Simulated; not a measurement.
System: TaN.

The calculation's input:

```
crystal:
  lattice:
    - [2.8780228691, 0.0, 0.0]
    - [-1.4390114346, 2.4924409174, 0.0]
    - [0.0, 0.0, 2.8241467514]
  atoms:
    - { symbol: Ta, position: [0.3333333333, 0.6666666667, 0.5] }
    - { symbol: "N", position: [0.0, 0.0, 0.0] }
kpoints:
  mp_grid: { grid: [12, 12, 10] }
scf:
  occupations: { method: fermi_dirac, width: 0.02 }
hamiltonian:
  xc: pbe
  pseudopotentials: { kind: paw }
output:
  forces: true
  stress: true
  eigenvalues: true
  efg: { contact_densities: true }
  write_density: true
  write_potential: true
  elf: true
  volumetric_format: npy
```

Run with:

```sh
dft run input.yaml --threads 1 --pin off --max-ram 3072MiB --backend cpu --events-out ev --progress --plain --runs-dir out
```

Below, planes, directions and counts refer to the conventional cell (a = 2.88 Å, b = 2.88 Å, c = 2.82 Å, α = 90.00°, β = 90.00°, γ = 120.00°).

Space group P-6m2; computed pressure about 30 GPa in this cell.

All numbers below come from DFT, PBE, PAW with the program's default frozen-core files, scalar-relativistic.

Predict the valence pseudo-density and electron localisation function between the atoms.

Ta–N (2.18 Å): ρ is about 0.6 e/Å³ halfway; the ELF peaks at about 0.80 in the valence shell of N, 0.7 Å from its nucleus, and is about 0.20 at the midpoint; no localised pair shows between them.
Ta–Ta (2.82 Å): ρ at the midpoint is about 0.32 e/Å³; the ELF is about 0.25 at the midpoint: no localised pair shows between them.
The ELF has a maximum of about 0.80 in the space between the atoms, on no atom or two-centre bond.

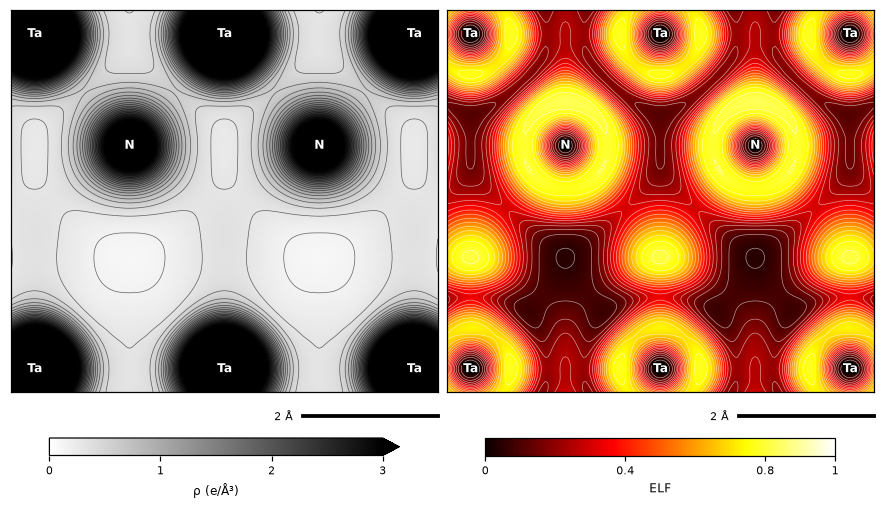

Computed valence pseudo-density and electron localisation function on the (110) plane of the conventional cell, in this order. 

Run time: the run behind this (2 atoms in its input) took 5 s of wall time on one thread of Arm Neoverse V2, with a peak memory of 0.38 GiB. The host was shared with other jobs. The program was a development build.
